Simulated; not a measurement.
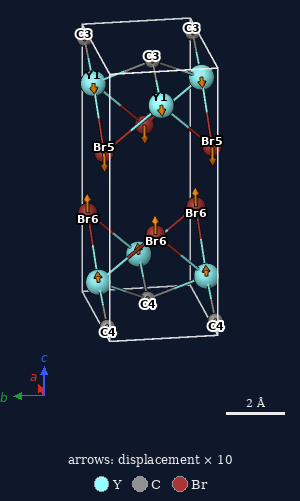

A relaxation of crystalline YCBr (set up in C2/m). The starting structure is drawn; orange arrows show the displacements (the part carried along by the change of the cell is left out), 10 times their true length.

The picture is a ball-and-stick view of the conventional cell (2 times the calculation's cell), seen from a free direction. Lengths and directions refer to the drawn axes.

All numbers below come from DFT PBE+D3(BJ), scalar-relativistic, plane waves, PAW.

Input file:
```yaml
crystal:
  lattice:
    - [3.4935526974, -1.89439051, 0.0]
    - [3.4935526974, 1.89439051, 0.0]
    - [-1.6526280401, 0.0, 10.0153380938]
  atoms:
    - { symbol: "Y", position: [0.59294779, 0.59294779, 0.85460996] }
    - { symbol: "Y", position: [0.40705221, 0.40705221, 0.14539004] }
    - { symbol: C, position: [0.91254613, 0.91254613, 0.96217407] }
    - { symbol: C, position: [0.08745387, 0.08745387, 0.03782593] }
    - { symbol: Br, position: [0.2039988, 0.2039988, 0.66713277] }
    - { symbol: Br, position: [0.7960012, 0.7960012, 0.33286723] }
basis:
  ecutwfc: 420
kpoints:
  mp_grid: { grid: [10, 10, 4] }
hamiltonian:
  xc: pbe
  dispersion: d3bj
scf:
  occupations: { method: gaussian, width: 0.1 }
output:
  forces: true
  stress: true
  eigenvalues: true
  write_density: true
  write_potential: true
  elf: true
  volumetric_format: npy
relax:
  adjacent_minimum: "off"
  f_tol: 0.02
  max_steps: 70
  cell: { stress_tol: 0.1 }
```

Run as
```bash
dft run input.yaml --threads 2 --pin off --max-ram 5120MiB --backend cpu --events-out ev --progress --plain --runs-dir out
```

> Atoms of which element are displaced furthest, and by how much?

Bromine: up to 0.071 Å, against 0.042 Å for yttrium.

> What did the optimiser do to the structure, and how much energy did it gain?

The largest moves relative to the cell, 0.071 Å, are those of Br5 and Br6. Br6 goes along [1 0 3]. Largest moves by element: Br 0.071 Å, Y 0.042 Å, C 0.011 Å. The volume changes by −3.9 %, with a 6.987 → 6.914 Å (−1.0 %), b 3.789 → 3.754 Å (−0.9 %), c 10.151 → 9.953 Å (−1.9 %), β 99.4° → 99.5°. Some distances before and after: Y1–Br5 3.053 → 3.016 Å, Y1–C3 2.611 → 2.581 Å, Y1–Y2 3.413 → 3.391 Å, Y1–C4 2.659 → 2.650 Å. The space group stays C2/m (No. 12). The energy falls by 3.1 meV per atom in 4 accepted moves (6 points after the start). Largest force component: 0.067 eV/Å at the start, 0.007 eV/Å at the end. The pressure goes from −1.22 to −0.04 GPa. The line search rejected the trial step at point 4 of the run, counted from 0. The SCF was repeated once at an unchanged geometry on a basis and grid sized afresh for the cell, which shifted the energy by 0.4 meV per atom at most. Cost: 110 s on 2 threads of Arm Neoverse V1, on a shared host, peak memory 0.65 GiB.
